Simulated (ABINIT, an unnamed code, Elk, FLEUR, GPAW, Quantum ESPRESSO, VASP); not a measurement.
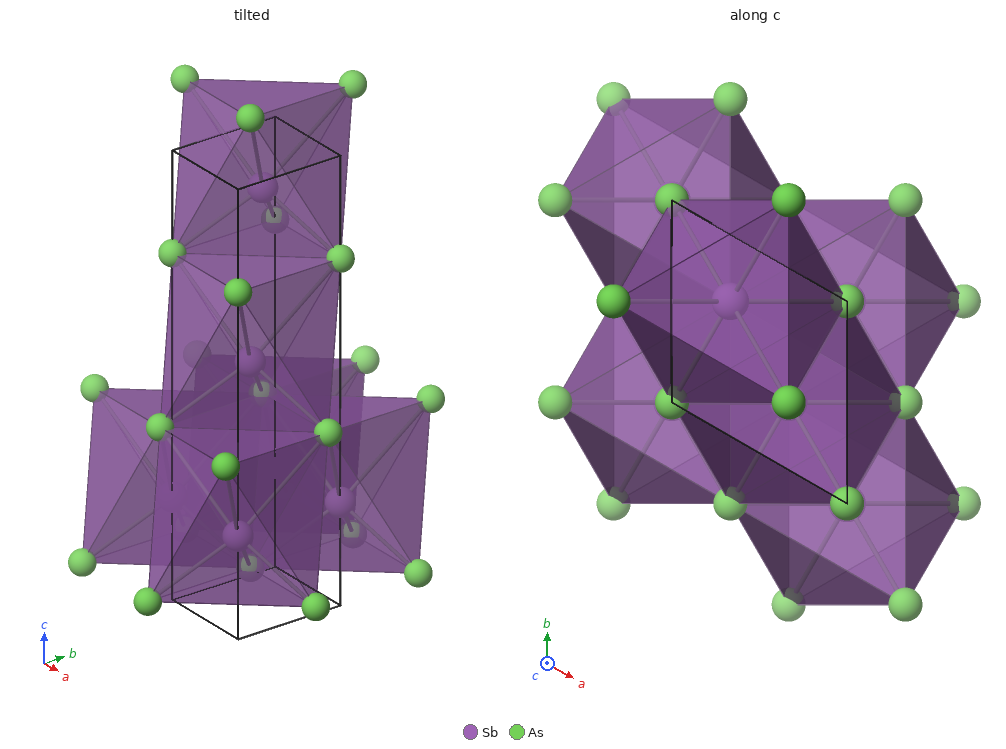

SbAs, space group R3m (No. 160), a = 4.065 Å, b = 4.065 Å, c = 11.150 Å, α = 90.00°, β = 90.00°, γ = 120.00° (26.60 Å³/atom). A polyhedral rendering, viewed slightly off an axis and along the c axis. Atoms at the boundary of the conventional unit cell (the box) are drawn once for each face, edge or corner they touch. Some atoms of the next cells are drawn as well. The cell is a structure listed in the Materials Project.

The cell was scaled uniformly, at fixed shape and fractional positions, in eight programs or potential sets. Alike in all runs: functional PBE; k mesh 8 × 8 × 8 on the run's cell of 2 atoms; occupations fermi-dirac, width 0.05 eV; no spin polarisation; no spin-orbit coupling.

Energies from ABINIT (JTH PAW PBE v2.0):

| volume (Å³/atom) | E − E(lowest point) (meV/atom) |
| --- | --- |
| 25.003 | 34.56 |
| 25.535 | 18.62 |
| 26.067 | 7.88 |
| 26.599 | 1.83 |
| 27.131 | 0.00 |
| 27.663 | 1.96 |
| 28.194 | 7.35 |

What equilibrium volume and bulk modulus do these points give?

V0 = 27.11 Å³/atom, B0 = 58.5 GPa and B0′ = 4.3. V0 lies 1.9 % above the volume of the cell as given.

The same fit in all programs:

```tsv
program	V0 (Å³/atom)	B0 (GPa)	B0′
ABINIT (JTH PAW PBE v2.0)	27.11	58.5	4.3
Elk (all-electron)	27.11	58.6	4.3
VASP (PBE potentials, release 64 Sb, As)	?	?	?
unnamed-code LAPW (all-electron)	27.10	58.6	4.3
FLEUR (all-electron)	27.10	58.6	4.2
GPAW (PAW data 1.2.1)	27.04	58.9	4.3
unnamed code (unnamed-code PAW soft_1)	27.10	58.6	4.3
Quantum ESPRESSO (SSSP 1.3 efficiency)	27.13	58.8	4.3
```

What does VASP (PBE potentials, release 64 Sb, As) give?

V0 = 27.14 Å³/atom, B0 = 59.2 GPa and B0′ = 4.3. The other rows span 27.04 to 27.13 Å³/atom and 58.5 to 58.9 GPa.

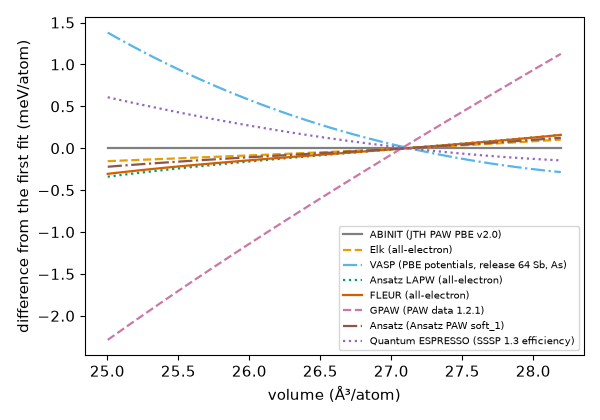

Each fitted curve, counted from its own minimum, less that of ABINIT (JTH PAW PBE v2.0). With one functional throughout, the spread comes from potentials, basis sets and numerical settings; B0′ is uncertain by a few tenths over so narrow a range.

Caveat: the cell was scaled at fixed shape and fractional positions, which overstates the stiffness of a crystal with free parameters, most of all of layers and chains.

Wall time of the runs with 2 atoms in the input, where recorded: PBE equation of state in the unnamed code (2 runs), 30 s to 8.4 min each on one thread. They ran on various Arm Neoverse and Intel Xeon processors. The times give a sense of scale. The hosts were shared, and the unnamed code was a development build. The version of Quantum ESPRESSO was 7.5.
